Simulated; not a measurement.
**Run report: Al, geometry relaxation (part 1 of 2)**

Al (slab, 12 atoms in the cell), computed with DFT PBEsol, scalar-relativistic, plane waves, PAW, no spin polarisation.

The structure derives from an entry of the Crystallography Open Database. The input holds or restrains some coordinates. It belongs to a series of runs on one base structure; here: upper atoms moved at random (sigma 0.25 Å), then relaxed. Figures and captions count atoms from 1; the log counts them from 0 in places.

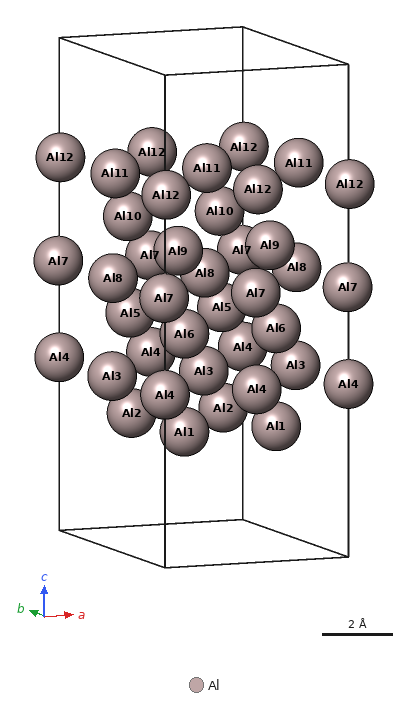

Fig. 1: The input geometry (spheres-only view of the 2 × 1 repeat of the cell, with the vacuum cut short, seen slightly off an axis; atoms are numbered from 1 in the order of the input). An atom can appear more than once, as a periodic image.

Summary

- outcome: converged under the restraints of the input
- electrons treated: 36
- free energy: −6291.1940 eV
- work function, top face: 3.97 eV
- work function, bottom face: 3.97 eV
- Fermi energy: 0.770 eV
- gap on the k-point mesh: none (metallic)
- final volume: 503.93 Å³
- work function (upper face): 3.97 eV
- largest force (length of the vector) at the end, held atoms and coordinates included: 0.222 eV/Å
- hardware: 2 threads of Intel Xeon @ 2.90GHz (Ice Lake), 192 GiB of memory available, shared host
- wall time: 1.8 min (CPU time 3.6 min)
- peak memory: 0.86 GiB

Input
```yaml
crystal:
  lattice:
    - [2.8394270055, 0.0, 0.0]
    - [0.0, 8.0311123612, 0.0]
    - [0.0, 0.0, 22.0985675138]
  atoms:
    - { symbol: Al, position: [0.5, 0.25, 0.3393885145] }
    - { symbol: Al, position: [0.5, 0.75, 0.3393885145] }
    - { symbol: Al, position: [0.0, 0.5, 0.4036331087] }
    - { symbol: Al, position: [0.0, 0.0, 0.4036331087] }
    - { symbol: Al, position: [0.4880018388, 0.7521758295, 0.4708322713] }
    - { symbol: Al, position: [0.4970213154, 0.2477045319, 0.4679590887] }
    - { symbol: Al, position: [-0.0111219199, -0.0009596493, 0.5305810004] }
    - { symbol: Al, position: [0.0081445747, 0.4984829313, 0.5320588578] }
    - { symbol: Al, position: [0.4502098117, 0.2658376359, 0.5763137394] }
    - { symbol: Al, position: [0.4572144577, 0.7479145936, 0.5976495165] }
    - { symbol: Al, position: [0.0446388825, 0.5090976188, 0.6684704336] }
    - { symbol: Al, position: [-0.0170499465, -0.0260415534, 0.6671474555] }
basis:
  ecutwfc: 420
kpoints:
  mp_grid: { grid: [12, 5, 1] }
hamiltonian:
  xc: pbesol
scf:
  occupations: { method: gaussian, width: 0.1 }
output:
  forces: true
  eigenvalues: true
relax:
  adjacent_minimum: "off"
  f_tol: 0.02
  max_steps: 90
  constraints: [{ sites: [0, 1, 2, 3] }]
efield:
  axis: 3
  dipole_correction: true
  ramp_width: 0.04
```

Launched with:
```bash
dft run input.yaml --threads 2 --pin off --max-ram 5120MiB --backend cpu --events-out ev --progress --plain --runs-dir out
```

Log
```
Engine: dft, x86_64-unknown-linux-gnu
Pseudopotentials: kind: paw
Pseudopotential: Al, paw, valence charge 3, recommended cutoff 420 eV (normal), Al.paw
Functional definition: PBEsol
  exchange = pbesol_x
  correlation = pbesol_c
Crystal: 12 atoms, lattice volume = 503.930 Å³
Basis set: ecut = 420 eV, 9931 PW (Γ), exchange–correlation on 40×108×300 points (8 copies of the dense FFT grid, shifted against one another)
Bands: 30, of which v1, the nominal top of the filled ones, is band 18 counted from 1 (17 counted from 0)
Symmetry: 1 space group operations
Space group: P1 (ITA 1), of the structure as read, at distance tolerance 8.0e-5 Å
k-points: 31 of 60 (time reversal used)
Non-local potential: Al, projectors of the file, l = 0: 2, l = 1: 2, l = 2: 1
PAW form: soft (Blöchl's): semilocal exchange-correlation on the pseudo side does not see the compensation charge
PAW frozen core: Al, regenerated for the run's functional, and the local potential with it (the file was generated under x = pbe(κ = 0.804, μ = 0.2195149727645171), c = pbe(β = 0.06672455060314922))
PAW one-centre angular grid: Al, 110 points (default); XC on 64 Gauss nodes
Initial density: superposition of atomic densities (neutral atoms: chi_scale 0, normalization atom), corrected by the library's trained network
Initial wavefunctions: pseudopotential atomic-orbital guess
Functional: x = pbesol(κ = 0.804, μ = 0.12345679012345678), c = pbesol(β = 0.046)
SCF iter   1: F=—  HF=-6290.242520 eV  |F-HF|=—  |Δ(HF+E_count)|=         —  Δρ=1.53e-3  dr2=3.49e-2  ethr=1.77e-3  p=-0.005 e·Å  D=-1.92e-3 V/Å  ΔV_dip=0.04 eV  dr2_dipole=4.75e-4  V_vac-E_F(+/−)=4.07/4.02 eV  ⟨swp⟩=12.5  Hψ=6846  notcnv=0  defer=8
efield: sawtooth ramp at fractional position 0.9839 (placed from the atoms, in the widest stretch of the axis that holds none; the zero of the levels goes with the place), width 0.0400; the density the first Hamiltonian is built on has a dipole p = -0.005 e·Å; the dipole correction subtracts the counter field D = -1.92e-3 V/Å, which shifts the + side's vacuum level by +0.04 eV against the − side's; the planar-averaged density in the ramp window peaks in size at 3.9e-5 e/Å³
preconditioner: auto → LDOS  [metal: Δε(μ)=0.004 eV  Ē_g=6.186 eV  σ=0.100 eV  W_gap=0.02  n_scr=44 (ndim 8)  ℏωp=9.9 eV  f_vac=0.467  D(μ)=6.37/eV (n_scr^D=28)  β→1.0]
SCF iter   2: F=—  HF=-6290.240913 eV  |F-HF|=—  |Δ(HF+E_count)|=   1.61e-3  Δρ=5.87e-4  dr2=4.24e-3  ethr=9.70e-5  p=-0.001 e·Å  D=-2.13e-4 V/Å  ΔV_dip=0.00 eV  dr2_dipole=1.97e-4  V_vac-E_F(+/−)=4.05/4.04 eV  ⟨swp⟩=2.6  Hψ=1815  notcnv=0  defer=43
SCF iter   3: F=—  HF=-6290.240878 eV  |F-HF|=—  |Δ(HF+E_count)|=   3.54e-5  Δρ=1.73e-4  dr2=4.44e-4  ethr=1.18e-5  p=-0.001 e·Å  D=-3.06e-4 V/Å  ΔV_dip=0.01 eV  dr2_dipole=7.15e-6  V_vac-E_F(+/−)=4.06/4.05 eV  ⟨swp⟩=2.4  Hψ=1393  notcnv=0  defer=43
SCF iter   4: F=—  HF=-6290.240868 eV  |F-HF|=—  |Δ(HF+E_count)|=   9.69e-6  Δρ=4.22e-5  dr2=3.07e-5  ethr=1.23e-6  p=-0.001 e·Å  D=-2.59e-4 V/Å  ΔV_dip=0.01 eV  dr2_dipole=6.07e-7  V_vac-E_F(+/−)=4.05/4.05 eV  ⟨swp⟩=2.8  Hψ=1538  notcnv=0  defer=43
iter 5 did not close the SCF: its close was put off for the readings that it lacked (scf_convergence_deferred on its scf_iter line)
SCF iter   5: F=-6290.240868 eV  HF=-6290.240868 eV  |F-HF|=6.62e-7  |Δ(HF+E_count)|=   5.76e-7  Δρ=1.26e-5  dr2=2.50e-6  ethr=8.54e-8  p=-0.001 e·Å  D=-2.28e-4 V/Å  ΔV_dip=0.01 eV  dr2_dipole=1.74e-7  V_vac-E_F(+/−)=4.05/4.05 eV  ⟨swp⟩=2.5  Hψ=1371  notcnv=0  defer=43
SCF iter   6: F=-6290.240869 eV  HF=-6290.240869 eV  |F-HF|=2.15e-8  |Δ(HF+E_count)|=   4.92e-7  Δρ=3.36e-6  dr2=1.74e-7  ethr=6.94e-9  p=-0.001 e·Å  D=-2.30e-4 V/Å  ΔV_dip=0.01 eV  dr2_dipole=9.79e-9  V_vac-E_F(+/−)=4.06/4.05 eV  ⟨swp⟩=15.1  Hψ=5651  notcnv=0
SCF 1 converged in 6 iterations: F = -6290.240869 eV  dr2 = 1.74e-7
  greatest PAW one-centre occupation: 0.500 electrons in one spin orbital (limit 2), on the Al atom at site 11 (counted from 0), in its partial waves of l = 0
relax step   1: F+E_penalty+E_count = -6290.24086900 eV  Δ(F+E_penalty+E_count) = +0.000e0 eV  max|allowed force component| = 2.877e0 eV/Å  Δτ_max = 0.0000 Å  (6 SCF iters, dr2 threshold 1.00e-5 eV, accepted)
Initial density: handed on by an earlier stage of this run
Initial wavefunctions: those handed on with the density
iter 1 solved again at ethr=9.30e-4 eV; its pass at ethr=3.10e-3 eV (dr2=3.35e-1 eV) is discarded
SCF iter   1: F=—  HF=-6290.935372 eV  |F-HF|=—  |Δ(HF+E_count)|=         —  Δρ=3.36e-3  dr2=3.36e-1  ethr=9.30e-4  p=-0.001 e·Å  D=-2.30e-4 V/Å  ΔV_dip=0.01 eV  dr2_dipole=2.59e-2  V_vac-E_F(+/−)=4.03/4.03 eV  ⟨swp⟩=1.1  Hψ=4318  notcnv=0  defer=109
efield: sawtooth ramp at fractional position 0.9839 (handed on by an earlier solve), width 0.0400; the density the first Hamiltonian is built on has a dipole p = -0.001 e·Å; the dipole correction subtracts the counter field D = -2.30e-4 V/Å, which shifts the + side's vacuum level by +0.01 eV against the − side's; the planar-averaged density in the ramp window peaks in size at 5.0e-7 e/Å³
preconditioner: auto → LDOS  [metal: Δε(μ)=0.014 eV  Ē_g=6.203 eV  σ=0.100 eV  W_gap=0.08  n_scr=44 (ndim 8)  ℏωp=9.9 eV  f_vac=0.469  D(μ)=5.29/eV (n_scr^D=22)  β→1.0]
SCF iter   2: F=—  HF=-6290.887279 eV  |F-HF|=—  |Δ(HF+E_count)|=   4.81e-2  Δρ=2.18e-3  dr2=6.98e-2  ethr=9.30e-4  p=0.000 e·Å  D=3.71e-5 V/Å  ΔV_dip=-0.00 eV  dr2_dipole=4.57e-4  V_vac-E_F(+/−)=4.01/4.01 eV  ⟨swp⟩=2.4  Hψ=1543  notcnv=0  defer=109
SCF iter   3: F=—  HF=-6290.874401 eV  |F-HF|=—  |Δ(HF+E_count)|=   1.29e-2  Δρ=3.94e-4  dr2=3.89e-3  ethr=1.94e-4  p=-0.002 e·Å  D=-8.45e-4 V/Å  ΔV_dip=0.02 eV  dr2_dipole=2.33e-4  V_vac-E_F(+/−)=4.04/4.02 eV  ⟨swp⟩=2.2  Hψ=1563  notcnv=0  defer=123
SCF iter   4: F=—  HF=-6290.873675 eV  |F-HF|=—  |Δ(HF+E_count)|=   7.27e-4  Δρ=8.30e-5  dr2=1.55e-4  ethr=1.08e-5  p=-0.002 e·Å  D=-8.08e-4 V/Å  ΔV_dip=0.02 eV  dr2_dipole=8.25e-6  V_vac-E_F(+/−)=4.03/4.01 eV  ⟨swp⟩=2.3  Hψ=1494  notcnv=0  defer=123
SCF iter   5: F=-6290.873671 eV  HF=-6290.873669 eV  |F-HF|=1.26e-6  |Δ(HF+E_count)|=   5.02e-6  Δρ=2.33e-5  dr2=4.38e-6  ethr=2.78e-7  p=-0.002 e·Å  D=-7.65e-4 V/Å  ΔV_dip=0.02 eV  dr2_dipole=8.96e-8  V_vac-E_F(+/−)=4.03/4.01 eV  ⟨swp⟩=16.0  Hψ=6191  notcnv=0
SCF 2 converged in 5 iterations: F = -6290.873671 eV  dr2 = 4.38e-6
  greatest PAW one-centre occupation: 0.493 electrons in one spin orbital (limit 2), on the Al atom at site 10 (counted from 0), in its partial waves of l = 0
relax step   2: F+E_penalty+E_count = -6290.87367074 eV  Δ(F+E_penalty+E_count) = -6.328e-1 eV  max|allowed force component| = 1.432e0 eV/Å  Δτ_max = 0.1911 Å  (5 SCF iters, dr2 threshold 1.00e-4 eV, accepted)
iter 1 solved again at ethr=6.66e-4 eV; its pass at ethr=3.10e-3 eV (dr2=2.40e-1 eV) is discarded
SCF iter   1: F=—  HF=-6291.214701 eV  |F-HF|=—  |Δ(HF+E_count)|=         —  Δρ=3.26e-3  dr2=2.47e-1  ethr=6.66e-4  p=-0.002 e·Å  D=-7.65e-4 V/Å  ΔV_dip=0.02 eV  dr2_dipole=1.90e-2  V_vac-E_F(+/−)=4.02/4.00 eV  ⟨swp⟩=1.2  Hψ=4585  notcnv=0  defer=84
efield: sawtooth ramp at fractional position 0.9839 (handed on by an earlier solve), width 0.0400; the density the first Hamiltonian is built on has a dipole p = -0.002 e·Å; the dipole correction subtracts the counter field D = -7.65e-4 V/Å, which shifts the + side's vacuum level by +0.02 eV against the − side's; the planar-averaged density in the ramp window peaks in size at 4.7e-7 e/Å³
preconditioner: auto → LDOS  [metal: Δε(μ)=0.023 eV  Ē_g=6.236 eV  σ=0.100 eV  W_gap=0.13  n_scr=44 (ndim 8)  ℏωp=9.9 eV  f_vac=0.475  D(μ)=4.78/eV (n_scr^D=22)  β→1.0]
SCF iter   2: F=—  HF=-6291.180985 eV  |F-HF|=—  |Δ(HF+E_count)|=   3.37e-2  Δρ=1.98e-3  dr2=8.97e-2  ethr=6.66e-4  p=-0.000 e·Å  D=-1.35e-4 V/Å  ΔV_dip=0.00 eV  dr2_dipole=1.06e-2  V_vac-E_F(+/−)=3.99/3.98 eV  ⟨swp⟩=2.6  Hψ=1548  notcnv=0  defer=84
SCF iter   3: F=—  HF=-6291.167887 eV  |F-HF|=—  |Δ(HF+E_count)|=   1.31e-2  Δρ=3.01e-4  dr2=1.61e-3  ethr=2.49e-4  p=-0.002 e·Å  D=-5.55e-4 V/Å  ΔV_dip=0.01 eV  dr2_dipole=1.02e-4  V_vac-E_F(+/−)=4.00/3.99 eV  ⟨swp⟩=2.5  Hψ=1465  notcnv=0  defer=103
SCF iter   4: F=—  HF=-6291.167608 eV  |F-HF|=—  |Δ(HF+E_count)|=   2.79e-4  Δρ=6.83e-5  dr2=7.96e-5  ethr=4.46e-6  p=-0.001 e·Å  D=-4.36e-4 V/Å  ΔV_dip=0.01 eV  dr2_dipole=4.94e-6  V_vac-E_F(+/−)=3.99/3.98 eV  ⟨swp⟩=2.5  Hψ=1518  notcnv=0  defer=103
SCF iter   5: F=-6291.167613 eV  HF=-6291.167612 eV  |F-HF|=1.11e-6  |Δ(HF+E_count)|=   3.39e-6  Δρ=2.00e-5  dr2=3.94e-6  ethr=2.21e-7  p=-0.001 e·Å  D=-4.15e-4 V/Å  ΔV_dip=0.01 eV  dr2_dipole=1.33e-7  V_vac-E_F(+/−)=3.99/3.98 eV  ⟨swp⟩=17.1  Hψ=5921  notcnv=0
SCF 3 converged in 5 iterations: F = -6291.167613 eV  dr2 = 3.94e-6
  greatest PAW one-centre occupation: 0.487 electrons in one spin orbital (limit 2), on the Al atom at site 1 (counted from 0), in its partial waves of l = 0
relax step   3: F+E_penalty+E_count = -6291.16761290 eV  Δ(F+E_penalty+E_count) = -2.939e-1 eV  max|allowed force component| = 3.835e-1 eV/Å  Δτ_max = 0.2000 Å  (5 SCF iters, dr2 threshold 1.00e-4 eV, accepted)
SCF iter   1: F=—  HF=-6291.199506 eV  |F-HF|=—  |Δ(HF+E_count)|=         —  Δρ=1.25e-3  dr2=3.76e-2  ethr=1.07e-3  p=-0.001 e·Å  D=-4.15e-4 V/Å  ΔV_dip=0.01 eV  dr2_dipole=1.90e-3  V_vac-E_F(+/−)=3.98/3.97 eV  ⟨swp⟩=4.0  Hψ=2628  notcnv=0  defer=115
efield: sawtooth ramp at fractional position 0.9839 (handed on by an earlier solve), width 0.0400; the density the first Hamiltonian is built on has a dipole p = -0.001 e·Å; the dipole correction subtracts the counter field D = -4.15e-4 V/Å, which shifts the + side's vacuum level by +0.01 eV against the − side's; the planar-averaged density in the ramp window peaks in size at 5.0e-7 e/Å³
preconditioner: auto → LDOS  [metal: Δε(μ)=0.017 eV  Ē_g=6.233 eV  σ=0.100 eV  W_gap=0.10  n_scr=44 (ndim 8)  ℏωp=9.9 eV  f_vac=0.475  D(μ)=4.66/eV (n_scr^D=22)  β→1.0]
SCF iter   2: F=—  HF=-6291.194021 eV  |F-HF|=—  |Δ(HF+E_count)|=   5.48e-3  Δρ=6.00e-4  dr2=7.26e-3  ethr=1.04e-4  p=-0.000 e·Å  D=-1.73e-5 V/Å  ΔV_dip=0.00 eV  dr2_dipole=1.56e-6  V_vac-E_F(+/−)=3.98/3.98 eV  ⟨swp⟩=2.5  Hψ=1640  notcnv=0  defer=115
SCF iter   3: F=—  HF=-6291.193200 eV  |F-HF|=—  |Δ(HF+E_count)|=   8.21e-4  Δρ=1.06e-4  dr2=3.66e-4  ethr=2.02e-5  p=0.000 e·Å  D=1.11e-5 V/Å  ΔV_dip=-0.00 eV  dr2_dipole=8.60e-5  V_vac-E_F(+/−)=3.97/3.98 eV  ⟨swp⟩=2.3  Hψ=1285  notcnv=0  defer=115
SCF iter   4: F=—  HF=-6291.193158 eV  |F-HF|=—  |Δ(HF+E_count)|=   4.23e-5  Δρ=2.67e-5  dr2=1.11e-5  ethr=1.02e-6  p=0.000 e·Å  D=5.09e-5 V/Å  ΔV_dip=-0.00 eV  dr2_dipole=1.05e-7  V_vac-E_F(+/−)=3.97/3.97 eV  ⟨swp⟩=2.1  Hψ=1351  notcnv=0  defer=115
SCF iter   5: F=-6291.193159 eV  HF=-6291.193159 eV  |F-HF|=8.36e-9  |Δ(HF+E_count)|=   1.14e-6  Δρ=8.47e-6  dr2=9.44e-7  ethr=2.93e-8  p=0.000 e·Å  D=1.13e-4 V/Å  ΔV_dip=-0.00 eV  dr2_dipole=2.40e-7  V_vac-E_F(+/−)=3.97/3.97 eV  ⟨swp⟩=16.5  Hψ=5820  notcnv=0
SCF 4 converged in 5 iterations: F = -6291.193159 eV  dr2 = 9.44e-7
relax step   4: F+E_penalty+E_count = -6291.19315937 eV  Δ(F+E_penalty+E_count) = -2.555e-2 eV  max|allowed force component| = 3.412e-2 eV/Å  Δτ_max = 0.1067 Å  (5 SCF iters, dr2 threshold 1.05e-5 eV, accepted)
SCF iter   1: F=—  HF=-6291.194167 eV  |F-HF|=—  |Δ(HF+E_count)|=         —  Δρ=3.23e-4  dr2=2.35e-3  ethr=9.34e-5  p=0.000 e·Å  D=1.13e-4 V/Å  ΔV_dip=-0.00 eV  dr2_dipole=2.94e-4  V_vac-E_F(+/−)=3.97/3.97 eV  ⟨swp⟩=2.0  Hψ=2215  notcnv=0  defer=113
efield: sawtooth ramp at fractional position 0.9839 (handed on by an earlier solve), width 0.0400; the density the first Hamiltonian is built on has a dipole p = 0.000 e·Å; the dipole correction subtracts the counter field D = 1.13e-4 V/Å, which shifts the + side's vacuum level by -0.00 eV against the − side's; the planar-averaged density in the ramp window peaks in size at 4.6e-7 e/Å³
preconditioner: auto → LDOS  [metal: Δε(μ)=0.007 eV  Ē_g=6.229 eV  σ=0.100 eV  W_gap=0.04  n_scr=44 (ndim 8)  ℏωp=9.9 eV  f_vac=0.475  D(μ)=4.74/eV (n_scr^D=22)  β→1.0]
SCF iter   2: F=—  HF=-6291.193845 eV  |F-HF|=—  |Δ(HF+E_count)|=   3.22e-4  Δρ=8.74e-5  dr2=1.76e-4  ethr=6.53e-6  p=0.000 e·Å  D=1.44e-4 V/Å  ΔV_dip=-0.00 eV  dr2_dipole=3.48e-6  V_vac-E_F(+/−)=3.97/3.97 eV  ⟨swp⟩=2.6  Hψ=1562  notcnv=0  defer=113
SCF iter   3: F=—  HF=-6291.193833 eV  |F-HF|=—  |Δ(HF+E_count)|=   1.18e-5  Δρ=2.32e-5  dr2=2.53e-5  ethr=4.90e-7  p=0.000 e·Å  D=1.23e-4 V/Å  ΔV_dip=-0.00 eV  dr2_dipole=3.05e-6  V_vac-E_F(+/−)=3.97/3.97 eV  ⟨swp⟩=2.4  Hψ=1318  notcnv=0  defer=113
SCF iter   4: F=—  HF=-6291.193963 eV  |F-HF|=—  |Δ(HF+E_count)|=   1.30e-4  Δρ=5.66e-6  dr2=8.25e-7  ethr=7.04e-8  p=0.000 e·Å  D=1.48e-4 V/Å  ΔV_dip=-0.00 eV  dr2_dipole=2.59e-9  V_vac-E_F(+/−)=3.97/3.97 eV  ⟨swp⟩=2.1  Hψ=1194  notcnv=0  defer=113
SCF iter   5: F=-6291.193963 eV  HF=-6291.193963 eV  |F-HF|=4.99e-9  |Δ(HF+E_count)|=   1.99e-7  Δρ=1.30e-6  dr2=3.73e-8  ethr=2.78e-10  p=0.000 e·Å  D=1.61e-4 V/Å  ΔV_dip=-0.00 eV  dr2_dipole=2.68e-9  V_vac-E_F(+/−)=3.97/3.97 eV  ⟨swp⟩=14.5  Hψ=5622  notcnv=0
SCF 5 converged in 5 iterations: F = -6291.193963 eV  dr2 = 3.73e-8
relax step   5: F+E_penalty+E_count = -6291.19396304 eV  Δ(F+E_penalty+E_count) = -8.037e-4 eV  max|allowed force component| = 2.440e-3 eV/Å  Δτ_max = 0.0237 Å  (5 SCF iters, accepted)
```
